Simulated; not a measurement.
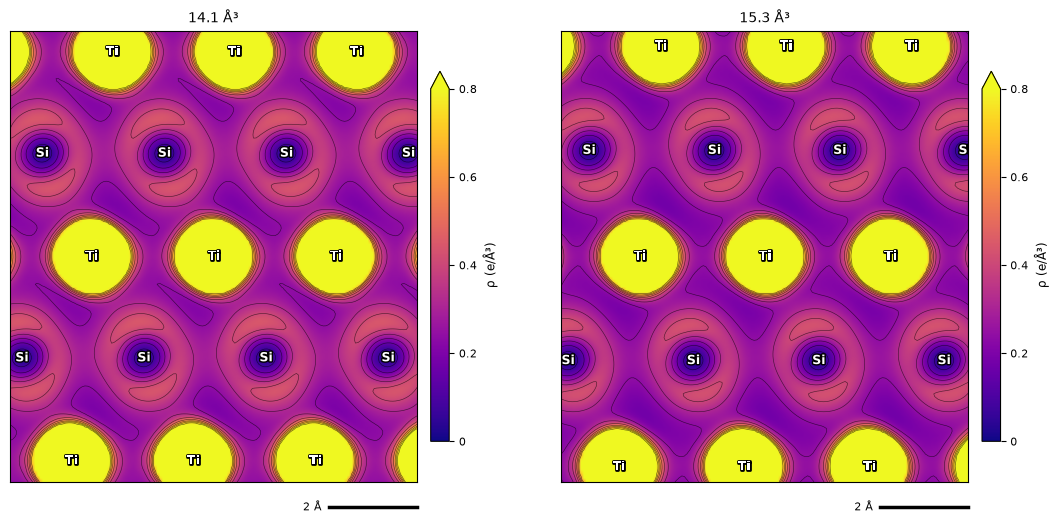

TiSi. The valence electron density of cells scaled evenly to different volumes (given per atom above each panel), on the (11̄0) plane of each (indices in the axes of the cell below), at one length scale and on one colour scale.

A structure from a database of computed crystals, not necessarily the ambient phase.

The calculation used Kohn-Sham DFT of a periodic cell, PBE0, built-in PAW.

The density is the valence pseudo-density of a PAW calculation; it isn't the true density close to the nuclei.

The largest cell:

```cif
data_structure
_symmetry_space_group_name_H-M 'P 1'
_symmetry_Int_Tables_number 1
_cell_length_a 3.8489
_cell_length_b 2.8371
_cell_length_c 2.8371
_cell_angle_alpha 80.359
_cell_angle_beta 90.000
_cell_angle_gamma 90.000
_cell_volume 30.54
loop_
_atom_site_label
_atom_site_type_symbol
_atom_site_fract_x
_atom_site_fract_y
_atom_site_fract_z
_atom_site_occupancy
Ti1 Ti 0.00000 0.04484 0.04484 1
Si1 Si 0.50000 0.55666 0.55666 1
```

| volume (Å³/atom) | Ti–Si contact in the plane (Å) | ρ at its midpoint (e/Å³) | pressure (GPa) | 
| --- | --- | --- | --- |
| 14.10 | 2.587 | 0.311 | 3.2 | 
| 14.68 | 2.622 | ? | ? | 
| 15.27 | 2.656 | 0.283 | −7.8 | 

Question: Estimate the missing row, and compare with the calculation.

Answer: Over the known rows ln ρ falls by 1.37 per Å of Ti–Si distance (the line through the two), which gives 0.296 e/Å³ at 2.622 Å; the calculation gives 0.296 e/Å³. For the pressure, a straight line in volume between the neighbouring rows gives −2.3 GPa; the calculation gives −2.9, lower because pressure rises ever faster on compression.

Timing: 3 timed runs behind this (PBE0 single point; inputs of 2 atoms) needed 61 to 71 s of wall time each, on 2 threads of Intel Xeon at 2.5 GHz (Skylake/Cascade Lake). Launch command: `dft run input.yaml --threads 2 --pin off --max-ram 5632MiB --backend cpu --events-out ev --progress --plain --runs-dir out`. The hosts were shared, and the program was a development build.
